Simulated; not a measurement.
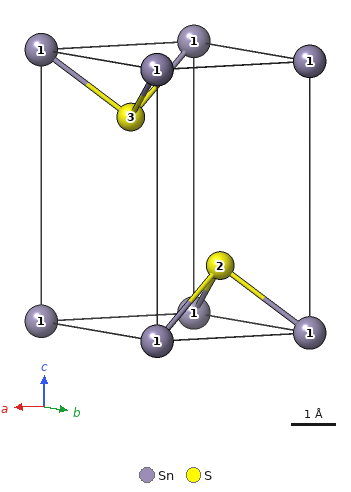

Figure 1. The structure as given in the input (ball-and-stick view of the cell of the calculation, seen at an oblique angle; atoms are numbered from 1 in the order of the input).

**Single-point calculation, with input and output: SnS2**

System: SnS2 (P-3m1, 3 atoms in the cell).
Method: DFT, r2SCAN, PAW with the program's default frozen-core files, scalar-relativistic; levels at fixed fractional wave vectors of a strained or displaced cell, no spin polarisation.

The structure derives from an entry of the Crystallography Open Database. It belongs to a series of runs on one base structure; here: film at in-plane strain -0.01. Figures and captions count atoms from 1; the log counts them from 0 in places.

**What the program printed**
```
Engine: dft, x86_64-unknown-linux-gnu
Pseudopotentials: kind: paw
Pseudopotential: Sn, paw, valence charge 14, recommended cutoff 500 eV (meta_gga), Sn.paw
Pseudopotential: S, paw, valence charge 6, recommended cutoff 500 eV (meta_gga), S.paw
Functional definition: r2SCAN
  parameter k0 = 0.174
  parameter k1 = 0.065
  parameter a1 = 4.9479
  exchange = r2scan_x(k0 = k0, k1 = k1, a1 = a1)
  correlation = r2scan_c
Crystal: 3 atoms, lattice volume = 72.235 Å³
Basis set: ecut = 500 eV, 1823 PW (Γ), exchange–correlation on 108×108×192 points (64 copies of the dense FFT grid, shifted against one another)
Bands: 17, of which v1, the nominal top of the filled ones, is band 13 counted from 1 (12 counted from 0)
Symmetry: 12 space group operations
Space group: P-3m1 (ITA 164), of the structure as read, at distance tolerance 4.2e-5 Å
k-points: 24 of 144
Non-local potential: Sn, projectors of the file, l = 0: 2, l = 1: 2, l = 2: 2, l = 3: 2
Non-local potential: S, projectors of the file, l = 0: 2, l = 1: 2, l = 2: 2
PAW form: soft (Blöchl's): semilocal exchange-correlation on the pseudo side does not see the compensation charge
PAW frozen core: Sn, regenerated for the run's functional (the file was generated under x = pbe(κ = 0.804, μ = 0.2195149727645171), c = pbe(β = 0.06672455060314922))
PAW frozen core: S, regenerated for the run's functional (the file was generated under x = pbe(κ = 0.804, μ = 0.2195149727645171), c = pbe(β = 0.06672455060314922))
PAW one-centre angular grid: Sn, 590 points (default); XC on 249 of its mesh's 2787 points in the sphere
PAW one-centre angular grid: S, 302 points (default); XC on 160 Gauss nodes
Initial density: superposition of atomic densities (neutral atoms: chi_scale 0, normalization atom), corrected by the library's trained network
Initial wavefunctions: pseudopotential atomic-orbital guess
Functional: x = r2scan, c = r2scan; τ floored in thin density (d = 2e-4 eV/Å³)
SCF iter   1: F=—  HF=-7851.707275 eV  |F-HF|=—  |Δ(HF+E_count)|=         —  Δρ=6.11e-3  dr2=2.11e-2  dr2_τ=1.77e-2  ethr=1.77e-3  ⟨swp⟩=5.0  Hψ=1926  notcnv=0  defer=43
preconditioner: auto → Resta (q_TF=auto, 2.301 Å⁻¹)  ε∞=2.7  [insulator: Δε(μ)=1.884 eV  Ē_g=16.921 eV  n_scr=22 (ndim 8)  ℏωp=22.3 eV  f_vac=0.068  ε∞_Penn≈2.7]
SCF iter   2: F=—  HF=-7851.736034 eV  |F-HF|=—  |Δ(HF+E_count)|=   2.88e-2  Δρ=3.36e-3  dr2=5.76e-3  dr2_τ=7.03e-5  ethr=8.13e-5  ⟨swp⟩=3.0  Hψ=933  notcnv=0  defer=44
SCF iter   3: F=—  HF=-7851.735582 eV  |F-HF|=—  |Δ(HF+E_count)|=   4.51e-4  Δρ=5.25e-4  dr2=1.25e-4  dr2_τ=1.36e-5  ethr=2.22e-5  ⟨swp⟩=2.6  Hψ=613  notcnv=0  defer=45
SCF iter   4: F=—  HF=-7851.735554 eV  |F-HF|=—  |Δ(HF+E_count)|=   2.86e-5  Δρ=9.70e-5  dr2=5.99e-6  dr2_τ=6.53e-7  ethr=4.82e-7  ⟨swp⟩=2.0  Hψ=704  notcnv=0  defer=45
SCF iter   5: F=—  HF=-7851.735555 eV  |F-HF|=—  |Δ(HF+E_count)|=   1.49e-6  Δρ=3.51e-5  dr2=7.33e-7  dr2_τ=1.77e-8  ethr=2.30e-8  ⟨swp⟩=2.0  Hψ=547  notcnv=0  defer=2
SCF iter   6: F=—  HF=-7851.735557 eV  |F-HF|=—  |Δ(HF+E_count)|=   1.28e-6  Δρ=7.88e-6  dr2=8.92e-8  dr2_τ=3.88e-9  ethr=2.82e-9  ⟨swp⟩=2.8  Hψ=710  notcnv=0
SCF iter   7: F=—  HF=-7851.735557 eV  |F-HF|=—  |Δ(HF+E_count)|=   1.22e-9  Δρ=1.74e-6  dr2=2.68e-9  dr2_τ=1.39e-10  ethr=3.43e-10  ⟨swp⟩=2.2  Hψ=571  notcnv=0
SCF iter   8: F=—  HF=-7851.735557 eV  |F-HF|=—  |Δ(HF+E_count)|=   1.87e-9  Δρ=3.40e-7  dr2=1.17e-10  dr2_τ=3.66e-12  ethr=1.03e-11  ⟨swp⟩=2.0  Hψ=720  notcnv=0
SCF iter   9: F=-7851.735557 eV  HF=-7851.735557 eV  |F-HF|=1.82e-12  |Δ(HF+E_count)|=  1.08e-10  Δρ=5.95e-8  dr2=2.55e-12  dr2_τ=8.49e-14  ethr=1.00e-12  ⟨swp⟩=6.7  Hψ=1957  notcnv=0
SCF 1 converged in 9 iterations: F = -7851.735557 eV  dr2 = 2.55e-12
  greatest PAW one-centre occupation: 0.993 electrons in one spin orbital (limit 2), on the Sn atom at site 0 (counted from 0), in its partial waves of l = 2
NSCF: frozen V_eff on 14 k-points
SCF converged after 9 iterations
Free energy (F): -7851.735557 eV
Harris-Foulkes:  -7851.735557 eV  (|F-HF|=1.82e-12)
Internal energy: -7851.735557 eV  (E = F + TS)
E sigma→0 (E₀):  -7851.735557 eV
Fermi energy:    5.317758 eV
--- Per-component energies (eV) ---
  E_band       = -156.055091
  E_kinetic    = 400.188680
  E_local      = -1811.293063  (includes V_loc(G=0)·N_el)
  E_nonlocal   = 26.203325
  E_hartree    = 944.570563
  E_xc         = -555.715729
  E_vxc        = -290.356312  (∫ρ·V_xc dr)
  E_paw        = -5385.538071  (= ΣΔE_a)
  E_vpaw       = -385.140341  (= ΣTr[D̂ρ^β])
  E_aug_tail   = 0.000002  (compensation charges beyond the density's cutoff)
  E_vtau       = 15.201455  (kinetic-family band-sum trace: ∫τ·v_τ [+ j·A + Jᵃ·Aᵃ] dr)
  E_ewald      = -1470.667050
  E_core_change = 0.515786  (= ΣΔE_core)
  E_smearing   = -0.000000  (= −TS)
  E_closure    = 0.000000  (closes the sum)
  Σ components = -7851.735557   (vs F -7851.735557, Δ=0.00e0)
--- Forces (eV/Å), atoms counted from 1 ---
  atom   1  Sn     0.00000000     0.00000000     0.00000000
  atom   2  S      0.00000000     0.00000000     0.00118029
  atom   3  S      0.00000000    -0.00000000    -0.00118029
  max |Σ_I F_I| component: 1.85e-17 eV/Å
--- Stress (GPa, compression-positive) ---
        1.693013       0.000000       0.000000
        0.000000       1.693013       0.000000
       -0.000000      -0.000000       0.033234
  P = ⅓ Tr σ = 1.1398 GPa (11.398 kbar)
--- Band table (eV; the first three rows and the last of 24) ---
  k-point 0: bands = ["-16.1998", "-16.1998", "-16.1428", "-16.1181", "-16.1181", "-8.8822", "-6.9148", "-0.0147", "4.8061", "4.8061", "5.0712", "5.1640", "5.1640", "7.9729", "9.7147", "11.3235", "11.3235"]
  k-point 1: bands = ["-16.1998", "-16.1998", "-16.1427", "-16.1181", "-16.1181", "-8.8448", "-7.0006", "0.2898", "4.3822", "4.7862", "4.7862", "5.1939", "5.1939", "8.4657", "9.7367", "11.2591", "11.2591"]
  k-point 2: bands = ["-16.1998", "-16.1998", "-16.1427", "-16.1181", "-16.1181", "-8.8045", "-7.0875", "0.6660", "3.7294", "4.7688", "4.7688", "5.2214", "5.2214", "8.8497", "9.7572", "11.1969", "11.1969"]
  k-point 23: bands = ["-16.2271", "-16.2271", "-16.1196", "-16.1196", "-16.0882", "-6.3371", "-6.3371", "-1.7515", "1.4434", "1.4434", "1.8867", "4.8737", "4.8737", "8.6858", "11.4567", "11.4567", "13.2167"]
```

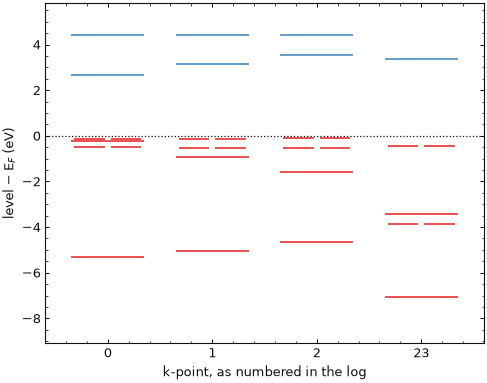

Figure 2. Kohn–Sham levels near the Fermi level (dotted) at the few k-points that the log prints; levels within 0.02 eV of each other stand side by side. Among these points the highest filled and lowest empty levels are 2.75 eV apart; the gap on the full mesh, 1.89 eV, has an edge at a point that isn't printed.

This output came from the following input.

**Input**
```yaml
crystal:
  lattice:
    - [3.63657073965, 0.0, 0.0]
    - [-1.81828536983, 3.1493626432, 0.0]
    - [0.0, 0.0, 6.30717020515]
  atoms:
    - { symbol: Sn, position: [0.0, 0.0, 0.0] }
    - { symbol: S, position: [0.333333333333, 0.666666666667, 0.233698077008] }
    - { symbol: S, position: [0.666666666667, 0.333333333333, 0.766301922992] }
kpoints:
  mp_grid: { grid: [6, 6, 4] }
scf:
  occupations: { method: fixed }
  convergence: { dr2_threshold: 1.0e-10 }
hamiltonian:
  xc: r2scan
  pseudopotentials: { kind: paw }
output:
  forces: true
  stress: true
  eigenstates:
    kpoints:
      - [0.0, 0.0, 0.0]
      - [0.521945748, -0.521945748, -0.334116103]
      - [0.0, 0.521945748, -0.334116103]
      - [0.521945748, 0.0, 0.334116103]
      - [-0.161773421, 0.161773421, 0.125492961]
      - [-1.0e-09, -0.161773421, 0.125492961]
      - [-0.161773421, 1.0e-09, -0.125492961]
      - [0.0, 0.0, -0.5]
      - [-0.5, 0.0, 0.0]
      - [-0.5, 0.5, 0.0]
      - [0.0, -0.5, 0.0]
      - [-0.5, 0.0, -0.5]
      - [-0.5, 0.5, 0.5]
      - [0.0, -0.5, 0.5]
  eigenvalues: true
```

Launched with:
```bash
dft run input.yaml --threads 1 --pin off --max-ram 3072MiB --backend cpu --events-out ev --progress --plain --runs-dir out
```

**Summary**

```tsv
quantity	value
outcome	converged
space group (tolerance 0.01 Å)	P-3m1 (164)
electrons treated	26
free energy	−7851.7356 eV
Fermi energy	5.318 eV
gap on the k-point mesh	1.89 eV
pressure	1.14 GPa
largest force (length of the vector)	0.001 eV/Å
hardware	1 thread of Intel Xeon (Granite Rapids), 64 GiB of memory available, shared host
wall time	3.5 s
peak memory	0.54 GiB
```
